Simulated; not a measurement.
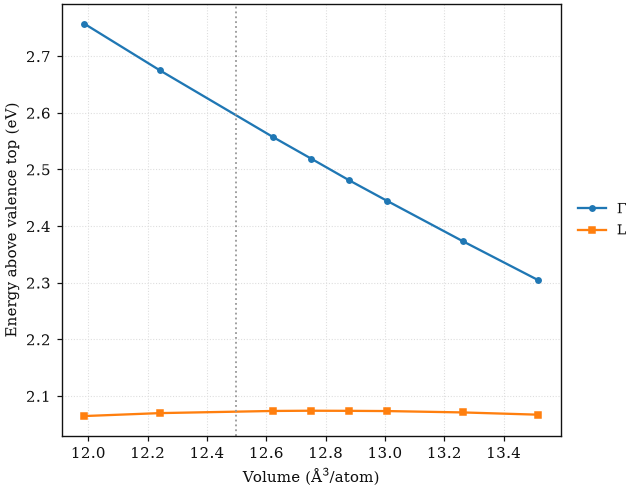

Lowest conduction level at Γ, counted from the valence-band top at L, and the lowest one over the whole k mesh, at L. In reduced coordinates of the cell that was run, L is (0.5, 0, 0). One run is left out (dotted line).

System: ScCuO₂, space group R-3m, 4 atoms in the primitive cell. The cell is scaled at fixed shape and fractional positions. At 12.75 Å³/atom, a = 3.215 Å, c = 17.089 Å (hexagonal axes). Computed with an electronic-structure code: PBEsol, built-in PAW set, no spin polarisation, no spin-orbit coupling, 12×12×12 k mesh, 420 eV cutoff, Fermi-Dirac smearing of 0.05 eV.

| volume | Γ (eV) | L (eV) | pressure (GPa) |
| --- | --- | --- | --- |
| 11.99 Å³/atom | 2.76 | 2.06 | 7.4 |
| 12.24 Å³/atom | 2.67 | 2.07 | 3.6 |
| 12.62 Å³/atom | 2.56 | 2.07 | −1.4 |
| 12.75 Å³/atom | 2.52 | 2.07 | −2.9 |
| 12.88 Å³/atom | 2.48 | 2.07 | −4.3 |
| 13.01 Å³/atom | 2.44 | 2.07 | −5.6 |
| 13.26 Å³/atom | 2.37 | 2.07 | −8.1 |
| 13.52 Å³/atom | 2.30 | 2.07 | −10.3 |

**What does the missing run, at 12.50 Å³/atom, give?**

Fits through the other points against the logarithm of the volume give 2.60 eV at Γ and 2.07 eV at L (straight lines). The run itself gives 2.60 and 2.07 eV, within 0.01 eV of the estimates.

**What are the deformation potentials dE/d ln V?**

Straight lines against ln V have slopes of −3.8 eV at Γ and 0.0 eV at L.

The PAW data sets were made with another functional. LDA, GGA and most meta-GGA functionals understate gaps.

Run times: 9 timed runs behind this (inputs of 4 atoms) took 11 to 56 s of wall time each (median 27 s), on one thread of various Arm Neoverse and Intel Xeon processors. Launch command: `dft run input.yaml --threads 1 --pin off --max-ram 4096MiB --backend cpu --events-out ev --progress --plain --runs-dir out`. The hosts were shared, and the program was a development build.
